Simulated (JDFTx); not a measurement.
**Single-point calculation at one volume of an equation of state of InP**

- system: InP (F-43m, 2 atoms in the cell)
- method: Kohn-Sham DFT of a periodic cell, PBEsol, PseudoDojo-SR-PBEsol-0.4.1-standard, no spin polarisation (JDFTx 1.7.0 (patched build))

The structure derives from an entry of the Crystallography Open Database. It belongs to a series of runs on one base structure; here: volume scaled by 1.02.

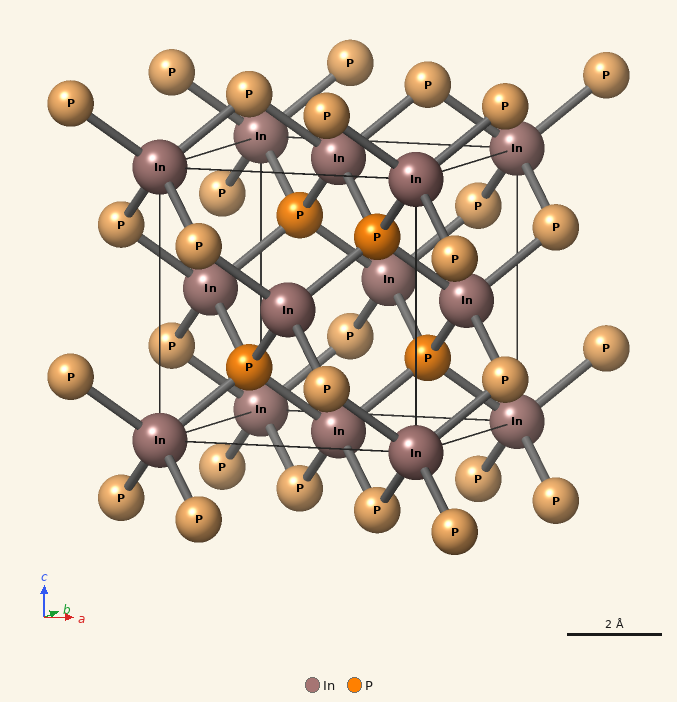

**Figure 1.** The input geometry (ball-and-stick view of the cell 4 times as large as that of the calculation, set on its symmetry axes, seen slightly off an axis; neighbours outside the cell are drawn fainter). An atom can appear more than once, as a periodic image.

Summary

- outcome: converged
- space group (tolerance 0.01 Å): F-43m (216)
- electrons treated: 18
- free energy: −1722.0458 eV
- gap on the k-point mesh: 0.51 eV
- pressure: −0.62 GPa
- largest force (length of the vector): under 0.001 eV/Å
- hardware: 1 thread of Intel Xeon (Granite Rapids), 32 GiB of memory available, shared host
- wall time: 52 s
- peak memory: 0.14 GiB

Input
```
lattice \
    0.0000000000     5.5745179301     5.5745179301 \
    5.5745179301     0.0000000000     5.5745179301 \
    5.5745179301     5.5745179301     0.0000000000
coords-type Lattice
ion In     0.0000000000     0.0000000000     0.0000000000 1
ion P      0.7500000000     0.7500000000     0.7500000000 1

ion-species pseudo/In.upf
ion-species pseudo/P.upf
elec-cutoff 35 280
elec-ex-corr gga-PBEsol
kpoint-folding 8 8 8
elec-smearing Fermi 0.0018374661
elec-n-bands 15
electronic-SCF nIterations 100 energyDiffThreshold 1e-09
electronic-minimize nIterations 30 energyDiffThreshold 1e-7
forces-output-coords Cartesian

dump-name run.$VAR
dump End Ecomponents EigStats BandEigs Kpoints Forces Stress
```

Command:
```bash
jdftx -c 1 -i InP.in -o InP.out
```

What the program printed
```
*************** JDFTx 1.7.0 (patched build) ***************

Input parsed successfully to the following command list (including defaults):
[... the input with its defaults ...]

---------- Setting up symmetries ----------

Found 48 point-group symmetries of the bravais lattice
Found 24 space-group symmetries with basis
Applied RMS atom displacement 0 bohrs to make symmetries exact.

---------- Initializing the Grid ----------
R =
[            0      5.57452      5.57452  ]
[      5.57452            0      5.57452  ]
[      5.57452      5.57452            0  ]
unit cell volume = 346.459
G =
[  -0.563563   0.563563   0.563563  ]
[   0.563563  -0.563563   0.563563  ]
[   0.563563   0.563563  -0.563563  ]
Minimum fftbox size, Smin = [  60  60  60  ]
Chosen fftbox size, S = [  60  60  60  ]

---------- Initializing tighter grid for wavefunction operations ----------
R =
[            0      5.57452      5.57452  ]
[      5.57452            0      5.57452  ]
[      5.57452      5.57452            0  ]
unit cell volume = 346.459
G =
[  -0.563563   0.563563   0.563563  ]
[   0.563563  -0.563563   0.563563  ]
[   0.563563   0.563563  -0.563563  ]
Minimum fftbox size, Smin = [  44  44  44  ]
Chosen fftbox size, S = [  48  48  48  ]

---------- Exchange Correlation functional ----------
Initalized PBEsol GGA exchange.
Initalized PBEsol GGA correlation.

---------- Setting up pseudopotentials ----------
Width of ionic core gaussian charges (only for fluid interactions / plotting) set to 0

Reading pseudopotential file 'pseudo/In.upf':
  'In' pseudopotential, 'PBESOL' functional
  Generated using ONCVPSP code by D. R. Hamann
  13 valence electrons, 3 orbitals, 6 projectors, 1001 radial grid points, with lMax = 2
    4D    l: 2   occupation: 10.0   eigenvalue: -0.683211
    5S    l: 0   occupation:  2.0   eigenvalue: -0.303394
    5P    l: 1   occupation:  1.0   eigenvalue: -0.092565
  Core radius for overlap checks: 2.17 bohrs.

Reading pseudopotential file 'pseudo/P.upf':
  'P' pseudopotential, 'PBESOL' functional
  Generated using ONCVPSP code by D. R. Hamann
  5 valence electrons, 2 orbitals, 6 projectors, 1001 radial grid points, with lMax = 2
    3S    l: 0   occupation:  2.0   eigenvalue: -0.511448
    3P    l: 1   occupation:  3.0   eigenvalue: -0.201377
  Core radius for overlap checks: 1.66 bohrs.

Initialized 2 species with 2 total atoms.

Folded 1 k-points by 8x8x8 to 512 k-points.

---------- Setting up k-points, bands, fillings ----------
Adding inversion symmetry to k-mesh for non-inversion-symmetric unit cell.
Reduced to 29 k-points under symmetry.
Computing the number of bands and number of electrons
Calculating initial fillings.
nElectrons:  18.000000   nBands: 15   nStates: 29

----- Setting up reduced wavefunction bases (one per k-point) -----
average nbasis = 3426.795 , ideal nbasis = 3426.478

---------- Setting up ewald sum ----------
Optimum gaussian width for ewald sums = 2.531850 bohr.
Real space sum over 1331 unit cells with max indices [  5  5  5  ]
Reciprocal space sum over 2197 terms with max indices [  6  6  6  ]

---------- Allocating electronic variables ----------
Initializing wave functions:  linear combination of atomic orbitals
Note: number of bands (15) exceeds available atomic orbitals (13)
In pseudo-atom occupations:   s ( 2 )  p ( 1 )  d ( 10 )
P pseudo-atom occupations:   s ( 2 )  p ( 3 )
	FillingsUpdate:  mu: +0.285884943  nElectrons: 18.000000
LCAOMinimize: Iter:   0  F: -63.2328672607997575  |grad|_K:  3.025e-03  alpha:  1.000e+00
	FillingsUpdate:  mu: +0.266006469  nElectrons: 18.000000
LCAOMinimize: Iter:   1  F: -63.2474171099822016  |grad|_K:  7.884e-05  alpha:  4.681e-01  linmin: -2.775e-01  cgtest:  7.881e-01
LCAOMinimize: Encountered beta<0, resetting CG.
[... 5 lines of inner loops ...]
LCAOMinimize: Iter:   4  F: -63.2474298558373533  |grad|_K:  6.457e-08  alpha:  9.783e-01  linmin: -1.043e-03  cgtest: -8.570e-03
	FillingsUpdate:  mu: +0.265791209  nElectrons: 18.000000
LCAOMinimize: Iter:   5  F: -63.2474298558439614  |grad|_K:  6.840e-09  alpha:  4.870e-01  linmin:  3.782e-03  cgtest: -1.331e-02
LCAOMinimize: Converged (|Delta F|<1.000000e-06 for 2 iters).

-------- Electronic minimization -----------
Will mix electronic density at each iteration.
	FillingsUpdate:  mu: +0.265791209  nElectrons: 18.000000
	FillingsUpdate:  mu: +0.256318008  nElectrons: 18.000000
SCF: Cycle:  0   F: -63.283120667932714   dF: -3.569e-02   |Residual|: 4.312e-02   |deigs|: 1.378e-01
	FillingsUpdate:  mu: +0.256993970  nElectrons: 18.000000
SCF: Cycle:  1   F: -63.283867518551382   dF: -7.469e-04   |Residual|: 2.446e-02   |deigs|: 8.015e-03
	FillingsUpdate:  mu: +0.259049436  nElectrons: 18.000000
SCF: Cycle:  2   F: -63.283999416193957   dF: -1.319e-04   |Residual|: 3.460e-03   |deigs|: 3.296e-03
	FillingsUpdate:  mu: +0.259469204  nElectrons: 18.000000
SCF: Cycle:  3   F: -63.284010494297540   dF: -1.108e-05   |Residual|: 1.616e-03   |deigs|: 9.550e-04
	FillingsUpdate:  mu: +0.259899407  nElectrons: 18.000000
SCF: Cycle:  4   F: -63.284013886429250   dF: -3.392e-06   |Residual|: 6.274e-04   |deigs|: 5.952e-04
	FillingsUpdate:  mu: +0.259904274  nElectrons: 18.000000
SCF: Cycle:  5   F: -63.284015036766661   dF: -1.150e-06   |Residual|: 1.936e-04   |deigs|: 3.032e-04
	FillingsUpdate:  mu: +0.259970417  nElectrons: 18.000000
SCF: Cycle:  6   F: -63.284015854979558   dF: -8.182e-07   |Residual|: 4.919e-05   |deigs|: 4.317e-04
	FillingsUpdate:  mu: +0.259972687  nElectrons: 18.000000
SCF: Cycle:  7   F: -63.284016212286502   dF: -3.573e-07   |Residual|: 2.750e-05   |deigs|: 2.148e-04
	FillingsUpdate:  mu: +0.259975472  nElectrons: 18.000000
SCF: Cycle:  8   F: -63.284016337691959   dF: -1.254e-07   |Residual|: 1.071e-05   |deigs|: 3.000e-04
	FillingsUpdate:  mu: +0.259974751  nElectrons: 18.000000
SCF: Cycle:  9   F: -63.284016419041698   dF: -8.135e-08   |Residual|: 4.302e-06   |deigs|: 4.797e-04
	FillingsUpdate:  mu: +0.259975158  nElectrons: 18.000000
SCF: Cycle: 10   F: -63.284016442463844   dF: -2.342e-08   |Residual|: 4.370e-06   |deigs|: 2.136e-04
	FillingsUpdate:  mu: +0.259974957  nElectrons: 18.000000
SCF: Cycle: 11   F: -63.284016456229821   dF: -1.377e-08   |Residual|: 2.115e-06   |deigs|: 2.227e-04
	FillingsUpdate:  mu: +0.259975108  nElectrons: 18.000000
SCF: Cycle: 12   F: -63.284016460552380   dF: -4.323e-09   |Residual|: 1.260e-06   |deigs|: 1.269e-04
	FillingsUpdate:  mu: +0.259975144  nElectrons: 18.000000
SCF: Cycle: 13   F: -63.284016463086424   dF: -2.534e-09   |Residual|: 1.172e-06   |deigs|: 2.181e-04
	FillingsUpdate:  mu: +0.259975275  nElectrons: 18.000000
SCF: Cycle: 14   F: -63.284016463889778   dF: -8.034e-10   |Residual|: 8.940e-07   |deigs|: 1.127e-04
	FillingsUpdate:  mu: +0.259975304  nElectrons: 18.000000
SCF: Cycle: 15   F: -63.284016464373252   dF: -4.835e-10   |Residual|: 4.867e-07   |deigs|: 1.353e-04
SCF: Converged (|Delta E|<1.000000e-09 for 2 iters).

Setting wave functions to eigenvectors of Hamiltonian

# Stress tensor in Cartesian coordinates [Eh/a0^3]:
[  2.10178e-05            0            0  ]
[            0  2.10178e-05            0  ]
[            0            0  2.10178e-05  ]

# Ionic positions in lattice coordinates:
ion In   0.000000000000000   0.000000000000000   0.000000000000000 1
ion P   0.750000000000000   0.750000000000000   0.750000000000000 1

# Forces in Cartesian coordinates:
force In   0.000000000000000  -0.000000000000000   0.000000000000000 1
force P  -0.000000000000000  -0.000000000000000   0.000000000000000 1

# Energy components:
   Eewald =      -44.5650606447999564
       EH =       18.5223589841928558
     Eloc =      -55.9316753320213493
      Enl =      -13.6921204053939949
      Exc =      -21.8674615786997890
 Exc_core =        9.9497877084768280
       KE =       44.3001558792592292
-------------------------------------
     Etot =      -63.2840153889861696
       TS =        0.0000010753870791
-------------------------------------
        F =      -63.2840164643732521

IonicMinimize: Iter:   0  F: -63.284016464373252  |grad|_K:       -nan
IonicMinimize: None of the convergence criteria satisfied after 0 iterations.

#--- Lowdin population analysis ---
# oxidation-state In +0.284
# oxidation-state P -0.250

Dumping 'run.eigStats' ...
	eMin: -0.277541 at state 20 ( [ +0.000000 +0.500000 +0.500000 ] spin 0 )
	HOMO: +0.249504 at state 0 ( [ +0.000000 +0.000000 +0.000000 ] spin 0 )
	mu  : +0.259975
	LUMO: +0.268114 at state 0 ( [ +0.000000 +0.000000 +0.000000 ] spin 0 )
	eMax: +0.666488 at state 28 ( [ +0.250000 +0.500000 -0.250000 ] spin 0 )
	HOMO-LUMO gap: +0.018611
	Optical gap  : +0.018611 at state 0 ( [ +0.000000 +0.000000 +0.000000 ] spin 0 )
Done!
```
